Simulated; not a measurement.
The coordinates of a crystal:

```xyz
8
Lattice="5.8430 0.0000 0.0000 0.0000 5.8430 0.0000 0.0000 0.0000 5.8430" Properties=species:S:1:pos:R:3 pbc="T T T"
Hg    0.0000    0.0000    0.0000
Te    2.9215    0.0000    0.0000
Hg    0.0000    2.9215    2.9215
Te    2.9215    2.9215    2.9215
Hg    2.9215    0.0000    2.9215
Te    0.0000    0.0000    2.9215
Hg    2.9215    2.9215    0.0000
Te    0.0000    2.9215    0.0000
```

Interpret the file: composition, symmetry and coordination.

Answer. The solid is HgTe. It is face-centred cubic, space group Fm-3m (No. 225). The arrangement is known as rock salt (NaCl type). The cell has 8 atoms, namely 4 Hg, 4 Te. Around each Hg lie six Te in an octahedral arrangement at 2.92 Å. Around each Te lie six Hg in an octahedral arrangement at 2.92 Å. The bonds build a three-dimensional framework.

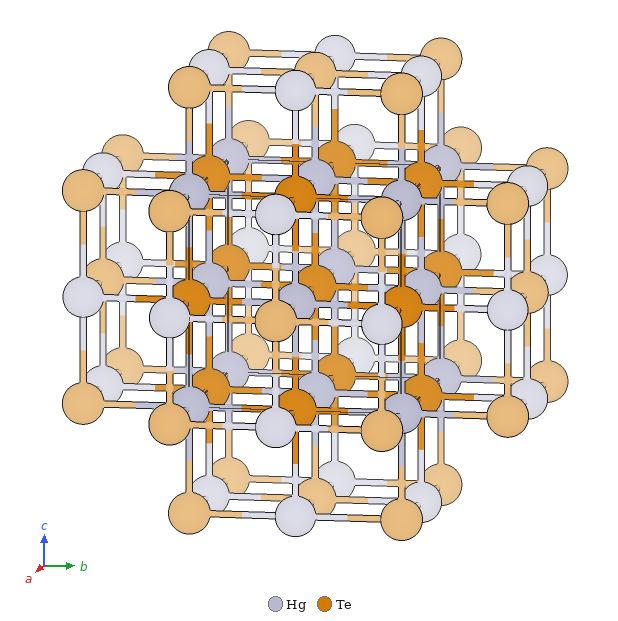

Drawn in the ball-and-stick manner and seen slightly off an axis. The lines enclose the conventional unit cell; boundary atoms appear with their images. Bonds that leave the box are completed with the atoms at their other ends, in fainter colours. Colours: mercury light grey, tellurium orange.

Source of the structure: a structure as deposited in the Crystallography Open Database. Earlier steps of the study, as a rule a relaxation of our own, may have changed the cell and positions, so they can lie some per cent off the listed ones. The program was used for an electronic-structure calculation on it.

At this level of theory the run's own cell isn't at rest (compressed, at 10 GPa), so its distances can differ from those at equilibrium, the more so the softer the solid.

Timing: the run behind this (2 atoms in its input) needed 11 s of wall time on one thread of Arm Neoverse V2, with a peak memory of 0.48 GiB. The command was `dft run input.yaml --threads 1 --pin off --max-ram 2048MiB --backend cpu --events-out ev --progress --plain --runs-dir out`. The host was shared with other jobs. The program was a development build.
